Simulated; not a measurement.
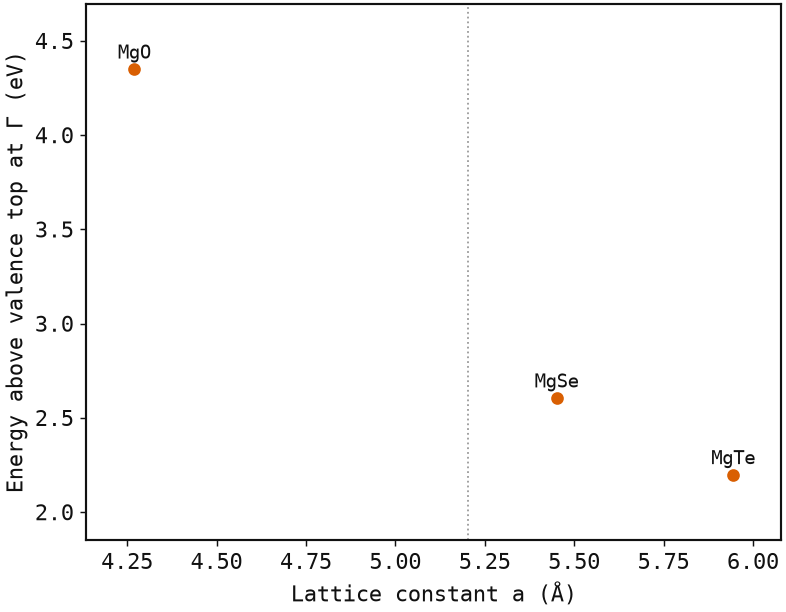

Lowest conduction level at Γ, counted from the valence-band top at Γ, for four rocksalt crystals against the lattice constant, each in its database cell. All by LAPW with PBE, without spin-orbit coupling, no moments; potentials: all-electron LAPW.

```csv
compound,a (Å),k mesh,Γ (eV),smallest gap found (eV)
MgO,4.270,10×10×10,4.35,4.35
MgSe,5.451,8×8×8,2.60,1.82
MgTe,5.945,8×8×8,2.20,0.45
```

Question: MgS (a = 5.203 Å, dotted line) is left out. Estimate its value at Γ.

Answer: A straight line through the other values at Γ gives 3.07 eV. The run gives 3.72 eV at Γ, so the line misses by 0.64 eV: a straight line in the lattice constant doesn't capture this level.

Question: How does the value at Γ change from O to Te?

Answer: MgO 4.35, MgS 3.72, MgSe 2.60 and MgTe 2.20 eV: it falls at each step to the heavier element.

LDA, GGA and most meta-GGA functionals understate gaps. Spin-orbit coupling is left out, which matters for Te and Se. The usual form of MgTe is wurtzite or NiAs-type. In MgS, MgSe and MgTe the smallest gap lies off the points plotted.

Time and hardware: 4 timed runs behind this (inputs of 2 atoms) took 3.8 to 9.1 s of wall time each, on one thread of Arm Neoverse V2 or Intel Xeon Platinum 8259CL (Skylake/Cascade Lake), where recorded. Some hosts were shared, so the times are rough. The program was a development build.
